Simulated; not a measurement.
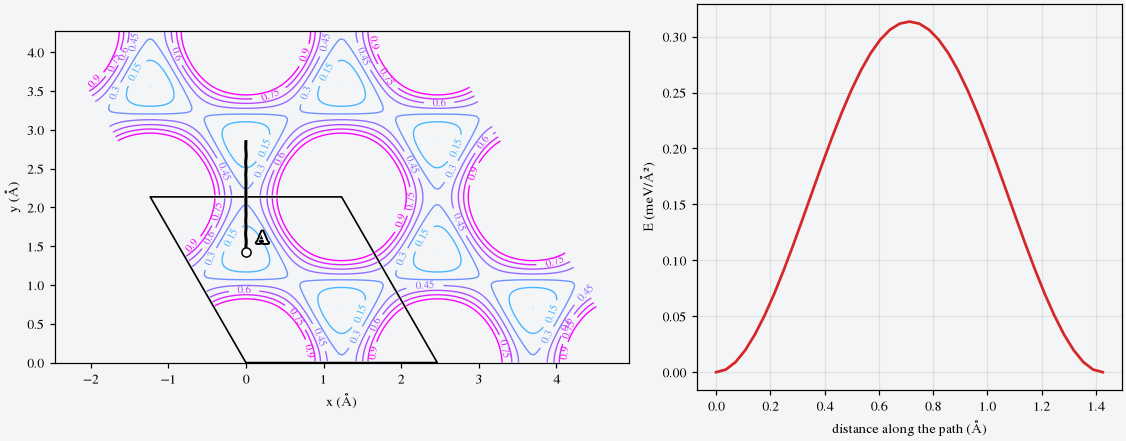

A bilayer of two C sheets (4 atoms in the cell). The upper layer of a bilayer is slid over the lower one; relaxed at each slide: the heights of all atoms; the origin of the map has C3 above C1. Places are given modulo a cell vector. The map is drawn in real space over the plane of the slide. The grid has 6 × 6 points; 7 points were computed and 29 follow by symmetry. Energies: meV/Å², counted from the lowest grid point. Method: DFT PBE+D3(BJ), scalar-relativistic, plane waves, PAW. Settings: cutoff 420 eV, k-mesh 15×15×1, gaussian smearing 0.1 eV, no spin polarisation.

The picture shows contour lines labelled in meV/Å² (none above 0.9), a line along the lowest path, the outline of one cell of the 2 × 2 shown, the energy along the path at the right, the start A. Between grid points the surface is interpolated.

Q: Describe the path and its barrier.

A: The easiest path leads from the well at (2/6, 4/6) of the cell vectors to a well of about the same depth at (4/6, 2/6) of the cell vectors. Its highest point lies about 0.31 meV/Å² above the bottom of the first well on the interpolated surface, at (3/6, 0/6) of the cell vectors. This is the barrier on the constrained surface; relaxing the other coordinates would change it.

PAW datasets: the set soft_1.

A run of the calculation behind this (4 atoms in its input) needed 4.6 min of wall time on one thread of Arm Neoverse V2. The command was `dft run input.yaml --threads 1 --pin off --max-ram 3072MiB --backend cpu --events-out ev --progress --plain --runs-dir out`. The host was shared, so the time is rough. The program was a development build.
